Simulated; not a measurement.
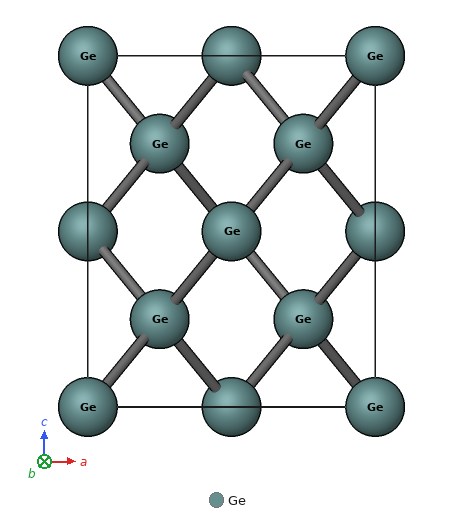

Figure: ball-and-stick view along the b axis. One conventional unit cell is framed, with atoms on its boundary repeated.

Size of the cell: a = 5.09 Å, b = 5.66 Å, c = 6.22 Å, α = 90.00°, β = 90.00°, γ = 90.00°.

A stick is drawn for Ge–Ge up to 2.75 Å (cut-off distances).

The composition is Ge.

> What kind of lattice is this?

Face-centred orthorhombic.

> What is the coordination of Ge?

Each Ge has four Ge in a distorted tetrahedral arrangement at about 2.5 Å.

> Describe the connectivity.

The bonds build a three-dimensional framework.

Provenance: a measured structure from the Crystallography Open Database. The cell was then strained or its atoms displaced on purpose. It was run through an electronic-structure code as a DFT input.

Run time: the PBEsol single point behind this (2 atoms in its input) needed 14 s on one thread of Intel Xeon at 2.7 GHz, with a peak memory of 0.55 GiB. The host was shared, and the program was a development build.
